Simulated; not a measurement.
Consider WSeS.

```
W Se S
1.0
     3.24783    0.00000    0.00000
    -1.62392    2.81270    0.00000
     0.00000    0.00000   22.77338
W Se S
2 2 2
Direct
  0.33333 0.66667 0.45132
  0.00000 0.00000 0.15055
  0.00000 0.00000 0.37720
  0.00000 0.00000 0.52538
  0.33333 0.66667 0.21810
  0.33333 0.66667 0.08305
```

Space group P3m1; a cell that goes back to a database of computed crystals (as listed there, or changed since), not necessarily the ambient phase.

All numbers below come from an electronic-structure code, Kohn-Sham DFT of a periodic cell, PBEsol, spin-orbit coupling, built-in PAW.

### What will maps of the valence pseudo-density and electron localisation function show?

W–S (2.42 Å): ρ is about 0.61 e/Å³ halfway; the ELF peaks at about 0.85 in the valence shell of S, 0.8 Å from its nucleus, and is about 0.50 at the midpoint.
W–Se (2.52 Å): the density is about 0.56 e/Å³ at the midpoint; the ELF is about 0.55 at the midpoint.

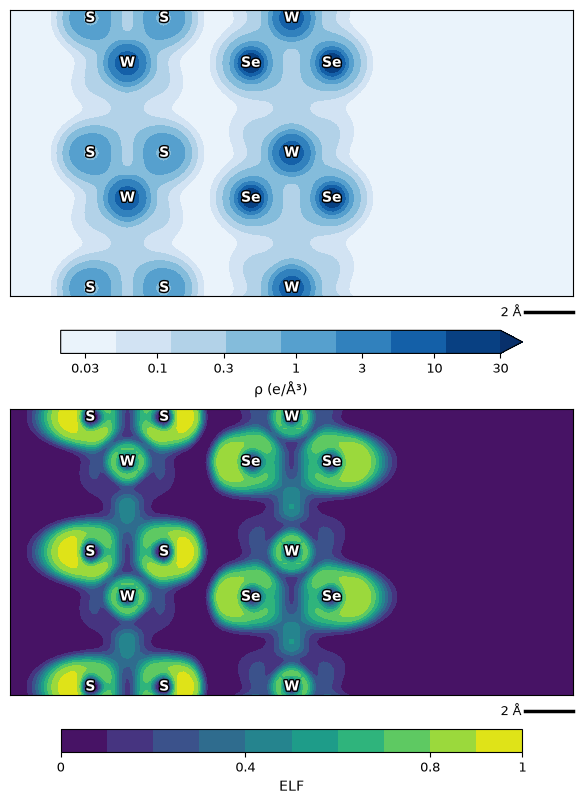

Computed valence pseudo-density and electron localisation function on the (110) plane of the conventional cell, in this order. 

Core electrons are frozen (PAW), and the valence fields are smoothed inside the atomic spheres.

Run time: a run of the PBEsol band structure with spin-orbit coupling behind this (6 atoms in its input) took 5.1 min of wall time on 2 threads of AMD EPYC 7R43 (Zen 3), with a peak memory of 2.7 GiB. Launch command: `dft run input.yaml --threads 2 --pin off --max-ram 5632MiB --backend cpu --events-out ev --progress --plain --runs-dir out`. The host was shared, and the program was a development build.
